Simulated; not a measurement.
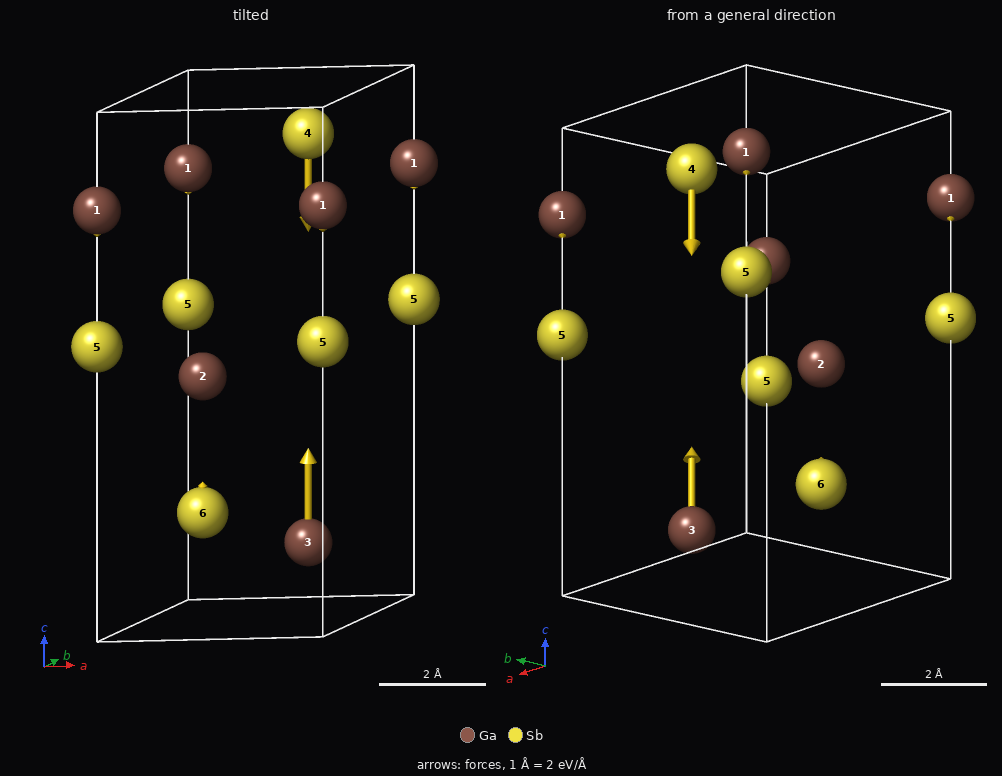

Shown here is a spheres-only view of the crystal, taken slightly off an axis and from a general direction. The simulation cell is outlined; an atom on or near a face, edge or corner is repeated at each equivalent position. The arrows are the computed forces on the atoms.

System: GaSb. Electronic-structure method: unnamed code, DFT PBEsol, scalar-relativistic, plane waves, PAW. Parameters: a plane-wave cutoff of 420 eV, a 16×16×6 grid in reciprocal space, Gaussian smearing of 0.15 eV, no spin polarisation.

**Is the structure at rest?**

No. The atoms still feel forces of up to about 2.9 eV/Å, far above a usual threshold of 0.01 to 0.03 eV/Å.

It goes back to a structure as deposited in the Crystallography Open Database. The crystal was then opened or pressed together across a cut. A calculation with the program used it as input.

Run time: the PBEsol single point behind this (6 atoms in its input) took 59 s on 2 threads of virtual AMD Turin (Zen 5), with a peak memory of 1.1 GiB. The host was shared, and the program was a development build.
